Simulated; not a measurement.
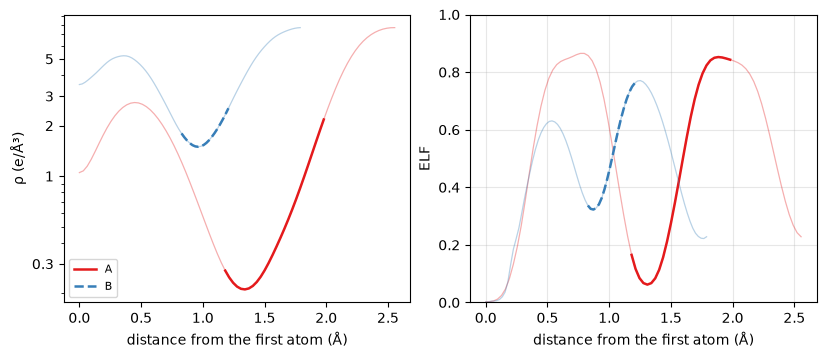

Figure 1: SrWO4. Valence electron density and electron localisation function along straight lines between neighbouring atoms. Thin, pale parts lie inside the atomic spheres.

Space group I4₁/a; a cell that goes back to a database of computed crystals (as listed there, or changed since), not necessarily the ambient phase.

These are results of an electronic-structure code, DFT PBEsol, spin-orbit coupling, plane waves, PAW, not measurements.

The density is the valence pseudo-density of a PAW calculation; it isn't the true density close to the nuclei.

```
Sr W O
1.0
     5.40524    0.00000    0.00000
     0.00000    5.40524    0.00000
     0.00000    0.00000   11.83679
Sr W O
4 4 16
Direct
  0.00000 0.50000 0.25000
  0.50000 0.00000 0.75000
  0.00000 0.00000 0.00000
  0.50000 0.50000 0.50000
  0.50000 0.00000 0.25000
  0.00000 0.50000 0.75000
  0.00000 0.00000 0.50000
  0.50000 0.50000 0.00000
  0.73566 0.35645 0.08350
  0.23566 0.85645 0.58350
  0.64355 0.23566 0.33350
  0.14355 0.73566 0.83350
  0.35645 0.76434 0.33350
  0.85645 0.26434 0.83350
  0.26434 0.64355 0.08350
  0.76434 0.14355 0.58350
  0.23566 0.35645 0.66650
  0.73566 0.85645 0.16650
  0.14355 0.23566 0.41650
  0.64355 0.73566 0.91650
  0.35645 0.26434 0.91650
  0.85645 0.76434 0.41650
  0.26434 0.14355 0.16650
  0.76434 0.64355 0.66650
```

> Which curve belongs to which contact (Sr–O and W–O)? The first atom named is at distance zero.

Curve A: Sr–O (2.55 Å): ρ is about 0.22 e/Å³ halfway; the ELF peaks at about 0.85 in the valence shell of O, 0.7 Å from its nucleus, and drops to about 0.05 between the two atoms; a closed-shell, largely ionic contact. Curve B: W–O (1.79 Å): ρ is about 1.6 e/Å³ halfway; the ELF peaks at about 0.75 in the valence shell of O, 0.5 Å from its nucleus, and drops to about 0.30 between the two atoms.

The PBEsol single point with spin-orbit coupling behind this (12 atoms in its input) took 6.2 min of wall time on 4 threads of Arm Neoverse N1, with a peak memory of 3 GiB. Command: `dft run input.yaml --threads 4 --pin off --max-ram 10240MiB --backend cpu --events-out ev --progress --plain --runs-dir out`. The host was shared with other jobs. The program was a development build.
